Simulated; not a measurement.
# Calculations on NaH

## 1. A change

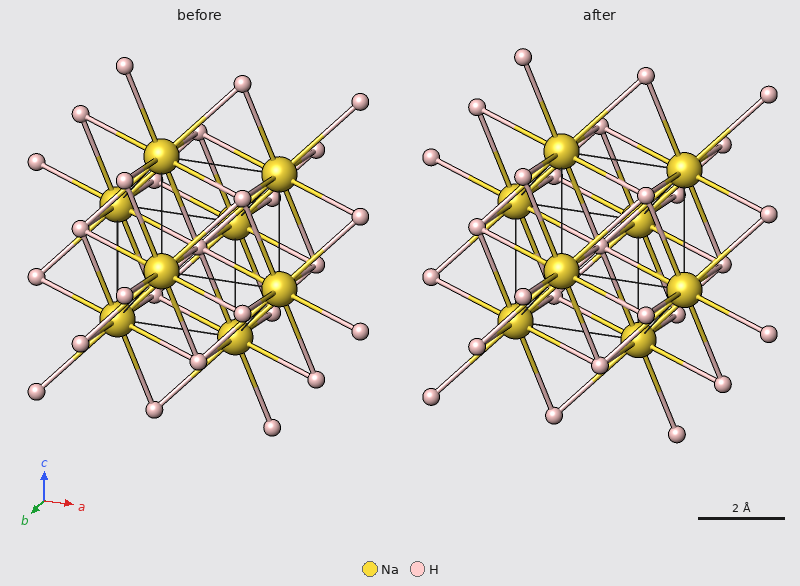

Left: a symmetric starting cell of NaH. Right: the same structure after one change, at the same scale. Style: ball-and-stick. Shown: the cell of the calculation, from a free direction.

Computed with DFT PBE, scalar-relativistic, plane waves, PAW. (plane-wave cutoff 420 eV; k-point mesh 10 × 10 × 10; occupations gaussian; smearing width 0.02 eV; no spin polarisation)

Which change leads from the left to the right?

All lengths are scaled by +4.3 % (volume +13.4 %), the atoms keeping their fractional coordinates. No relaxation follows. The starting cell wasn't computed here and needn't be at equilibrium, so the pressure needn't be due to the change alone.

And its effect?

The pressure is −2.2 GPa (not all of it need come from the change, since the unchanged cell can be under pressure at this level too). All forces vanish by symmetry. Near-neighbour distances before and after: H–Na 2.559 → 2.669 Å. The space group stays Pm-3m (No. 221).

## 2. A change

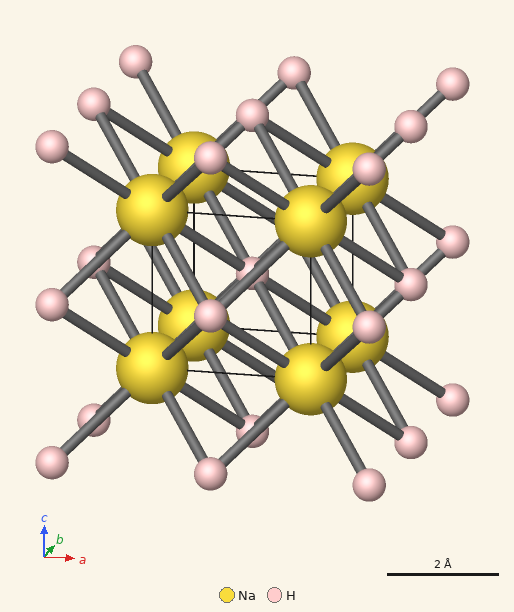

This is a symmetric starting cell of NaH. The picture is a ball-and-stick view of the cell of the calculation, seen slightly off an axis.

Theory: DFT PBE, scalar-relativistic, plane waves, PAW. (plane-wave cutoff 420 eV; k-point mesh 10 × 10 × 10; occupations gaussian; smearing width 0.02 eV; no spin polarisation)

Now this is done to it. All lengths are scaled by +4.6 % (volume +14.3 %), the atoms keeping their fractional coordinates. No relaxation follows. The starting cell wasn't computed here and needn't be at equilibrium, so the pressure needn't be due to the change alone.

What does the calculation give for the changed structure?

The pressure is −2.4 GPa (not all of it need come from the change, since the unchanged cell can be under pressure at this level too). All forces vanish by symmetry. Some distances before and after: H–Na 2.559 → 2.676 Å. The space group stays Pm-3m (No. 221).

Drawn alike, the variant:

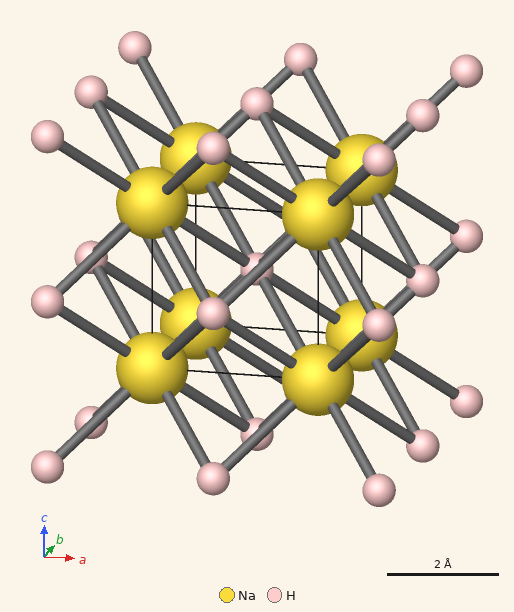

## 3. Distortion

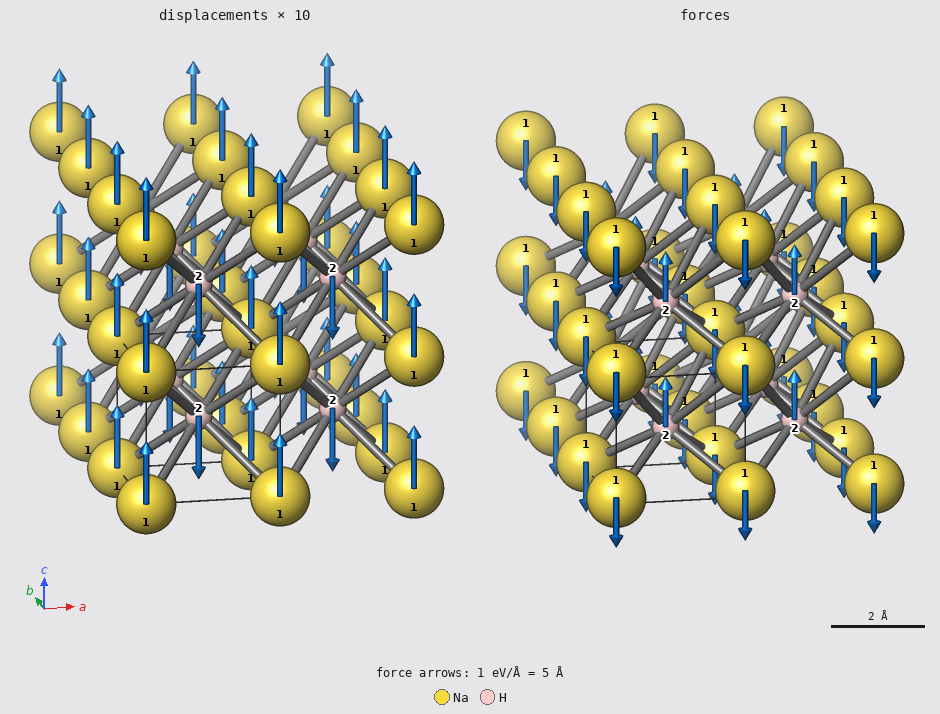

Left: a symmetric starting cell of NaH, with blue arrows for the displacements applied to it (without the part that the change of the cell carries along). Right: the displaced structure with the computed forces. Besides, the cell is strained by −1.0 % along [1 −2 0], −4.4 % along [2 1 0], −5.1 % along c (volume −10.2 %). Style: ball-and-stick. Shown: the cell of the calculation, repeated 2 × 3 × 2 with one cell outlined, slightly off an axis.

All numbers below come from an electronic-structure code, DFT PBE, scalar-relativistic, plane waves, PAW. Settings: plane-wave cutoff 420 eV; k-point mesh 10 × 10 × 10; occupations gaussian; smearing width 0.02 eV; no spin polarisation.

Question: Where do the forces point?

Answer: Atoms are displaced by 0.14 Å relative to the cell: H2 0.14 Å along −c, Na1 0.14 Å along +c. No relaxation follows. The starting cell wasn't computed here and needn't be at equilibrium, so the pressure needn't be due to the change alone. Near-neighbour distances before and after: H–Na 2.559 → 2.298 to 2.661 Å. The space group (tolerance 0.01 Å) goes from Pm-3m (No. 221) to P2 (No. 3). The pressure is 4.4 GPa (not all of it need come from the change, since the unchanged cell can be under pressure at this level too). The principal stresses (compression positive) are 6.4 GPa along c, 5.0 GPa along a, 1.8 GPa along b. The largest forces, 0.23 eV/Å, act on Na1 and H2; on Na1 it points along −c. The forces point straight back along the displacements (cosine −1.00).

Timing: 3 timed runs behind this (PBE single point; inputs of 2 atoms) took 1.9 to 10 s of wall time each, on one thread (processor not recorded). Launch command: `dft run input.yaml --threads 1 --pin off --max-ram 1331MiB --backend cpu --events-out ev --progress --plain --runs-dir out`. The program was a development build.
